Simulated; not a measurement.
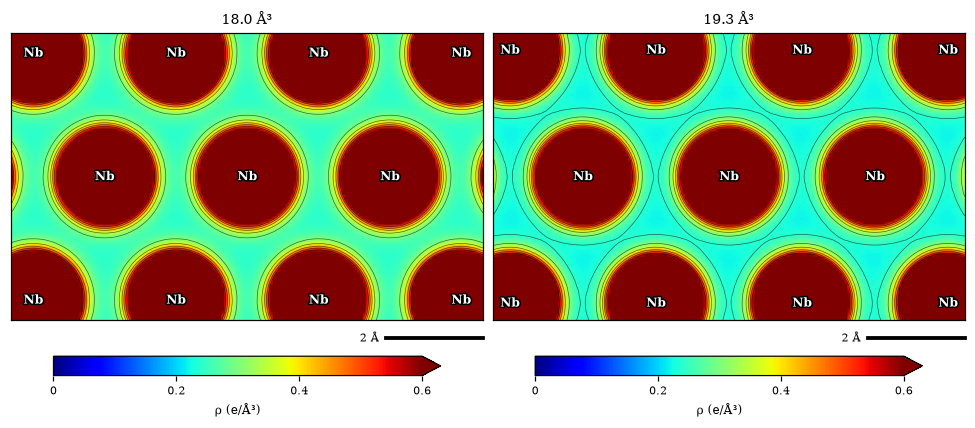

Nb. The valence electron density of cells scaled evenly to different volumes (given per atom above each panel), on the (010) plane of each (indices in the axes of the cell below), at one length scale and on one colour scale.

Computed without spin polarisation.

These are results of an electronic-structure code, DFT, PBE, PAW with the program's default frozen-core files, scalar-relativistic, not measurements.

Core electrons are frozen (PAW), and the valence fields are smoothed inside the atomic spheres.

The largest cell:

```
Nb
1.0
     0.00000    2.12901    2.12901
     2.12901    0.00000    2.12901
     2.12901    2.12901    0.00000
Nb
1
Cartesian
  0.0000 0.0000 0.0000
```

| volume (Å³/atom) | Nb–Nb contact in the plane (Å) | ρ at its midpoint (e/Å³) | pressure (GPa) | 
| --- | --- | --- | --- |
| 17.98 | 2.940 | 0.262 | 8.0 | 
| 18.73 | 2.981 | ? | ? | 
| 19.30 | 3.011 | 0.239 | −4.2 | 

### Estimate the missing row, and compare with the calculation.

Over the known rows ln ρ falls by 1.29 per Å of Nb–Nb distance (the line through the two), which gives 0.248 e/Å³ at 2.981 Å; the calculation gives 0.248 e/Å³. For the pressure, a straight line in volume between the neighbouring rows gives 1.1 GPa; the calculation gives 0.5, lower because pressure rises ever faster on compression.

Run times: 3 timed runs behind this took 1.4 to 2.2 s of wall time each, on one thread of Arm Neoverse V2 or Intel Xeon 6975P-C (Granite Rapids). Launch command of the longest: `dft run input.yaml --threads 1 --pin off --max-ram 2048MiB --backend cpu --events-out ev --progress --plain --runs-dir out`. The hosts were shared, and the program was a development build.
